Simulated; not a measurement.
Consider PtS2.

```
Pt S
1.0
     3.57133    0.00000    0.00000
    -1.78566    3.09286    0.00000
     0.00000    0.00000    4.76828
Pt S
1 2
Direct
  0.00000 0.00000 0.00000
  0.33333 0.66667 0.25095
  0.66667 0.33333 0.74905
```

Space group P-3m1.

These are results of DFT PBEsol, scalar-relativistic, plane waves, PAW, not measurements.

What can the converged valence pseudo-density and electron localisation function tell about the bonding?

Pt–S (2.38 Å): ρ is about 0.68 e/Å³ halfway; the ELF peaks at about 0.90 in the valence shell of S, 0.8 Å from its nucleus, and is about 0.45 at the midpoint.

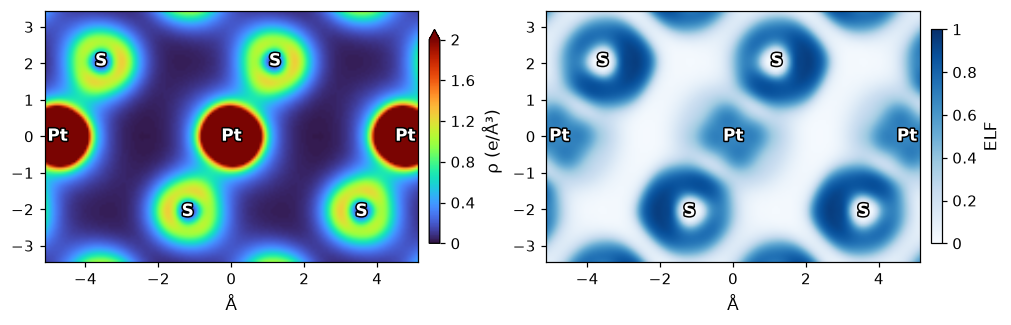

Computed valence pseudo-density and electron localisation function on the (110) plane of the conventional cell, in this order. 

Cost: the PBEsol cell relaxation behind this (3 atoms in its input) needed 26 s on 2 threads of Arm Neoverse V2, with a peak memory of 0.41 GiB. The host was shared, and the program was a development build.
